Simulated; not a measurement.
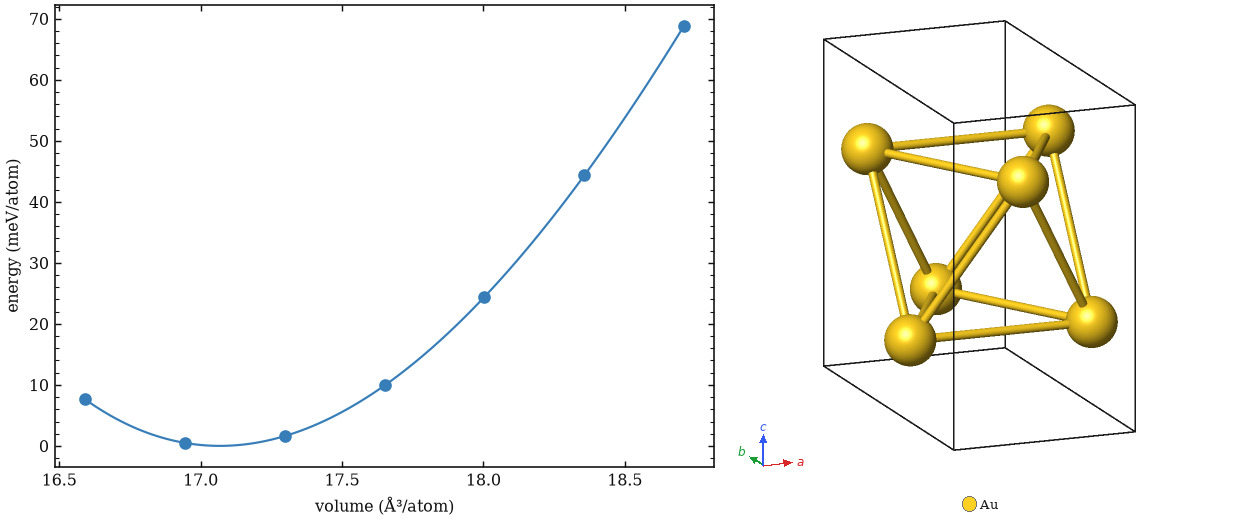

The picture above shows the energy against volume for Au, space group Cmcm (No. 63). The conventional cell is drawn beside the plot.

Starting cell:
```
CELL_PARAMETERS angstrom
1.41131 -2.55593 0.00000
1.41131 2.55593 0.00000
0.00000 0.00000 4.89317
ATOMIC_POSITIONS crystal
Au 0.33467 0.66533 0.25000
Au 0.66533 0.33467 0.75000
```

Method: plane-wave DFT, no spin polarisation; energies at scaled volumes of the given cell, shape and fractions fixed, counted from the fit's minimum, third-order Birch-Murnaghan fit. Level: PBEsol.

- k mesh: 11×11×6
- occupations: Fermi–Dirac
- smearing width: 0.05 eV
- potentials: built-in PAW
- wave cutoff: 420 eV
- density cutoff: 1680 eV

This calculation gives: equilibrium volume 17.07 Å³/atom and bulk modulus 172 GPa.

Now the level changes from PBEsol to PBE0. The second calculation uses k mesh 6×6×4. How do these quantities change?

The equilibrium volume rises from 17.07 to 17.70 Å³/atom (+3.7 %) and the bulk modulus falls from 172 to 136 GPa (−21 %).

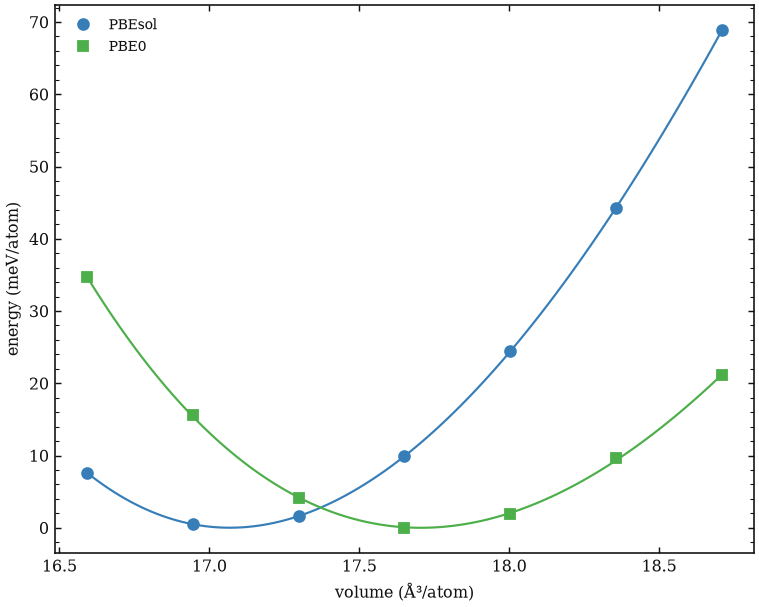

The two results together.

For PBEsol, limits of the calculation: spin-orbit coupling left out, heavy elements; the atomic fractions, and in a volume scan the shape, are frozen while scaling, which makes layered, chain and framework solids too stiff.

For PBE0, limits of the calculation: coarse k mesh; spin-orbit coupling left out, heavy elements; the atomic fractions, and in a volume scan the shape, are frozen while scaling, which makes layered, chain and framework solids too stiff.

V0 and the bulk modulus come from third-order Birch–Murnaghan fits.

Wall times with 2 atoms in the input: PBEsol single point (7 runs), 2.9 to 4.2 s each on one thread; PBEsol equation of state, 23 s on one thread; PBE0 single point (7 runs), 50 to 71 s each on 2 threads; PBE0 equation of state, 6.9 min on 2 threads. They ran on Intel Xeon at 2.3 GHz or Intel Xeon at 2.5 GHz (Skylake/Cascade Lake). This isn't a like-for-like benchmark. The hosts were shared, so the times are rough. The program was a development build.
